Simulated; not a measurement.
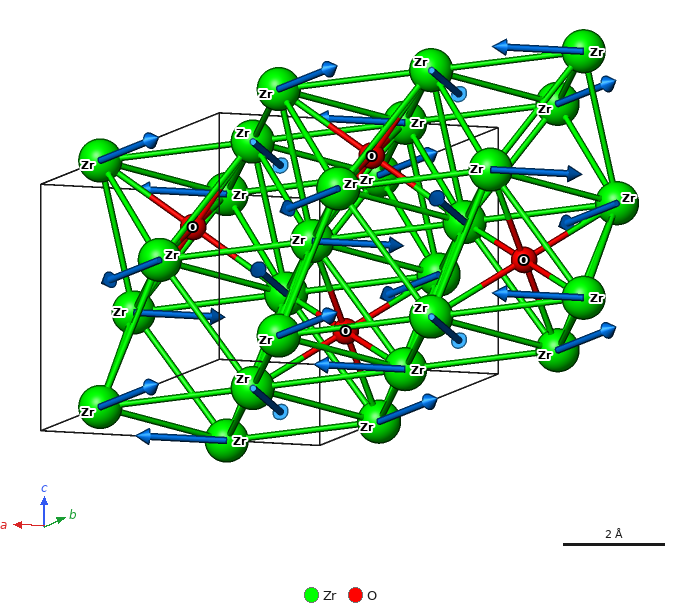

This is a relaxation of a crystal of Zr₃O (set up in P6_322). The starting structure is drawn; blue arrows show the displacements (the part carried along by the change of the cell is left out), 50 times their true length.

The picture is a ball-and-stick view of the cell of the calculation, repeated 1 × 2 × 1 with one cell outlined, seen from a free direction.

Level of theory: DFT r2SCAN, scalar-relativistic, plane waves, PAW. Set-up: plane-wave cutoff 500 eV; k-point mesh 6 × 6 × 8; occupations gaussian; smearing width 0.1 eV; no spin polarisation; cell and atoms relaxed; force threshold 0.005 eV/Å; at most 80 steps.

### Which element moves most?

Zirconium: up to 0.037 Å, against 0.000 Å for oxygen.

### What did the optimiser do to the structure, and how much energy did it gain?

After 4 accepted moves (6 points after the start) the energy has fallen by 8.6 meV per atom. The largest force component goes from 0.57 to 0.0028 eV/Å. The pressure goes from 1.31 to −0.01 GPa. The line search rejected the trial step at point 1 of the run, counted from 0. The SCF was repeated once at an unchanged geometry on a basis and grid sized afresh for the cell, which shifted the energy by 0.2 meV per atom at most. The largest moves relative to the cell, 0.037 Å, are those of Zr atoms. O stays in place. Cell: a = b 5.617 → 5.652 Å (+0.6 %), c 5.185 → 5.194 Å (+0.2 %). Volume +1.4 %. Among the contacts that change: Zr–Zr 3.243 → 3.327 Å, Zr–Zr 3.198 → 3.165 Å, Zr–Zr 3.198 → 3.230 Å, Zr–Zr 3.243 → 3.232 Å. The space group stays P6_322 (No. 182). Cost: 6.5 min on 2 threads of Intel(R) Xeon(R) Processor @ 2.50GHz (Skylake/Cascade Lake), with other jobs on the host, peak memory 0.85 GiB.
